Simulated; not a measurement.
Consider Zr₁₅RuO₃₂ (cell with a defect).

```
Ru Zr O
1.0
     5.32379   -5.09810   -5.12797
    -5.32379   -5.09810    5.12797
    -5.32379    5.09810   -5.12797
Ru Zr O
1 15 32
Direct
  0.23381 0.08844 0.07346
  0.76286 0.11764 0.61093
  0.75670 0.61726 0.10865
  0.24844 0.61784 0.60996
  0.49127 0.10463 0.85320
  0.99385 0.10730 0.35572
  0.99022 0.59585 0.85931
  0.49144 0.60453 0.36298
  0.73475 0.88102 0.88978
  0.24280 0.88255 0.38020
  0.24395 0.37845 0.89666
  0.73626 0.38308 0.39122
  0.50459 0.89783 0.14085
  0.00668 0.89271 0.62934
  0.00867 0.39584 0.14275
  0.50654 0.40172 0.64107
  0.49852 0.15384 0.14481
  0.01891 0.15491 0.63494
  0.01244 0.64956 0.13334
  0.50792 0.66071 0.64421
  0.22688 0.84566 0.01961
  0.73538 0.85013 0.52212
  0.72939 0.34752 0.01955
  0.23001 0.35191 0.51419
  0.66625 0.03742 0.76537
  0.17366 0.04357 0.25496
  0.17139 0.53661 0.77317
  0.67713 0.54578 0.27308
  0.48157 0.88098 0.89128
  0.98766 0.87790 0.38081
  0.98640 0.36639 0.89067
  0.51677 0.40894 0.41991
  0.48554 0.96053 0.38368
  0.97996 0.96391 0.87855
  0.97791 0.46072 0.37938
  0.48088 0.45872 0.88326
  0.72476 0.84209 0.10846
  0.23093 0.84552 0.60313
  0.23939 0.33569 0.11851
  0.73714 0.34481 0.61678
  0.90967 0.14620 0.12632
  0.41299 0.14900 0.62451
  0.41275 0.64623 0.12967
  0.93055 0.65304 0.63635
  0.76463 0.13044 0.35825
  0.26173 0.12407 0.85849
  0.26367 0.62766 0.35825
  0.76640 0.63284 0.86031
```

The program warned that a starting moment wasn't kept; spin-polarised.

These are results of DFT PBE, scalar-relativistic, plane waves, PAW, not measurements.

What can the converged valence pseudo-density and electron localisation function tell about the bonding?

Answer. Ru–O (2.06 Å): ρ is about 0.68 e/Å³ halfway; the ELF peaks at about 0.80 in the valence shell of O, 0.6 Å from its nucleus, and is about 0.15 at the midpoint (no shared electron pair shows on this line).
Zr–O (2.12 Å): ρ is about 0.64 e/Å³ halfway; the ELF peaks at about 0.85 in the valence shell of O, 0.6 Å from its nucleus, and drops to about 0.20 between the two atoms; no localised pair shows between them.

Metal or insulator at this level of theory?

Answer. It is gapped, with a Kohn–Sham gap of 0.45 eV at the computed k-points (the band edges may lie off the mesh, which would make the gap smaller).

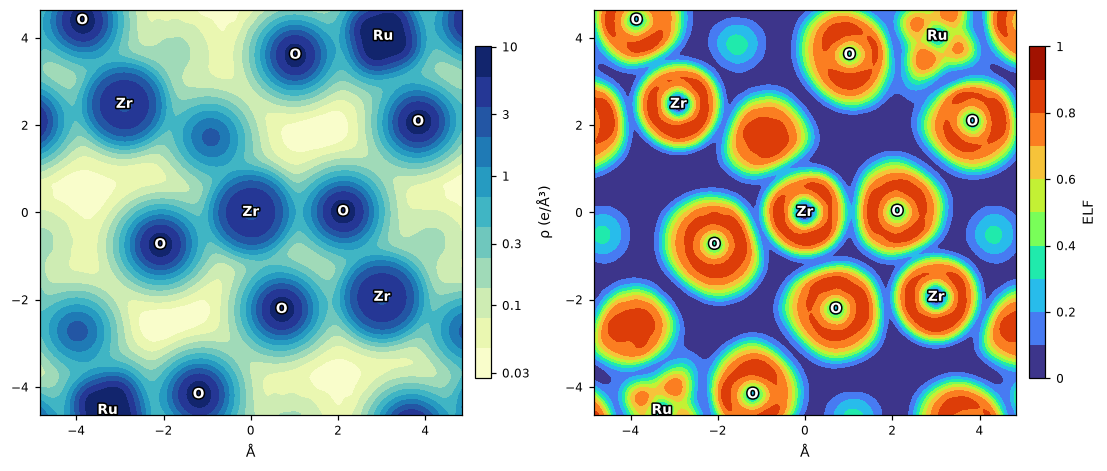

Computed valence pseudo-density and electron localisation function on the (100) plane of the calculation cell, in this order. Atoms just off the plane (O, 0.5 Å away) can leave unmarked features too.

The density is the valence pseudo-density of a PAW calculation; it isn't the true density close to the nuclei.

Cost: a run of the PBE relaxation behind this (48 atoms in its input) needed 23 min of wall time on 4 threads of Arm Neoverse V2, with a peak memory of 3.3 GiB. Launch command: `dft run input.yaml --threads 4 --pin off --max-ram 10240MiB --backend cpu --events-out ev --progress --plain --runs-dir out`. The host was shared with other jobs. The program was a development build.
